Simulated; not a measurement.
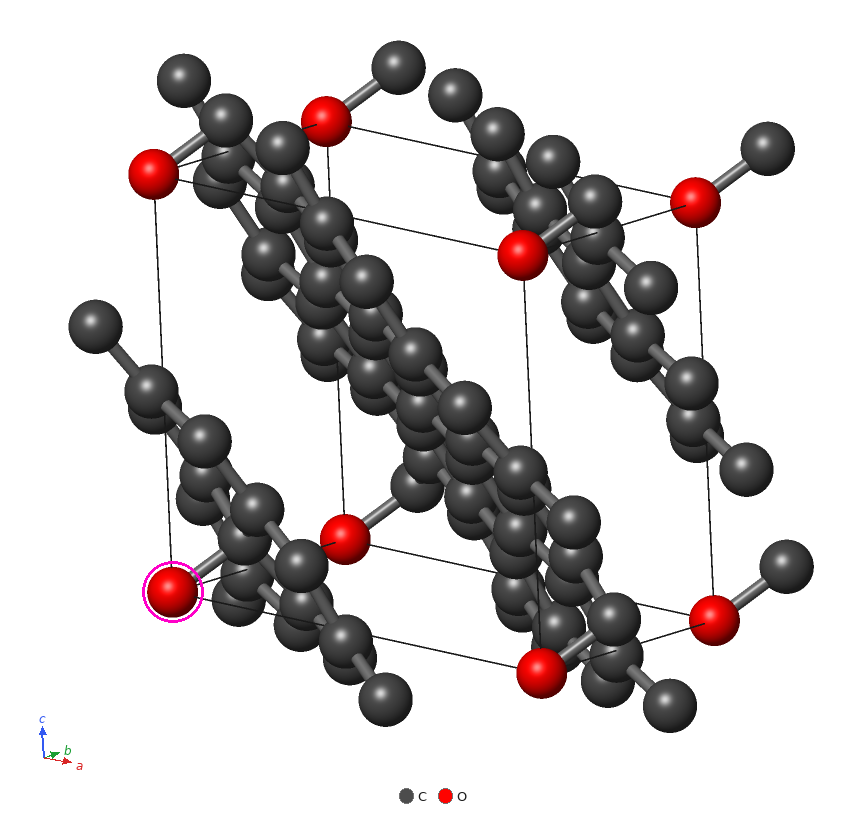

The figure gives a ball-and-stick picture of the atoms, viewed slightly off an axis. The frame is the simulation cell; atoms at its boundary are shown with their periodic copies. The bonded neighbours beyond the faces are included.

Cell constants: a = 6.613 Å, b = 6.619 Å, c = 6.619 Å, α = 96.28°, β = 96.34°, γ = 96.34°.

The composition is C$_{32}$O.

Q: Describe the bonded network.

A: The contacts within bonding distance build C32O layers parallel to (111).

Q: What sits at the ringed site, and what is around it?

A: It is the only oxygen atom in the cell, bonded to one C at about 1.4 Å.

Origin of the cell: a structure listed in the Materials Project, repeated into a supercell with a point defect put in. Later steps of the study changed the cell or its atoms. The program was used for an electronic-structure calculation on it.

Run time: a run of the PBE+D3(BJ) path search behind this (33 atoms in its input) needed 41 s (wall time) on 4 threads of AMD EPYC 9R45 (Zen 5), with a peak memory of 1.4 GiB. The host was shared with other jobs. The program was a development build.
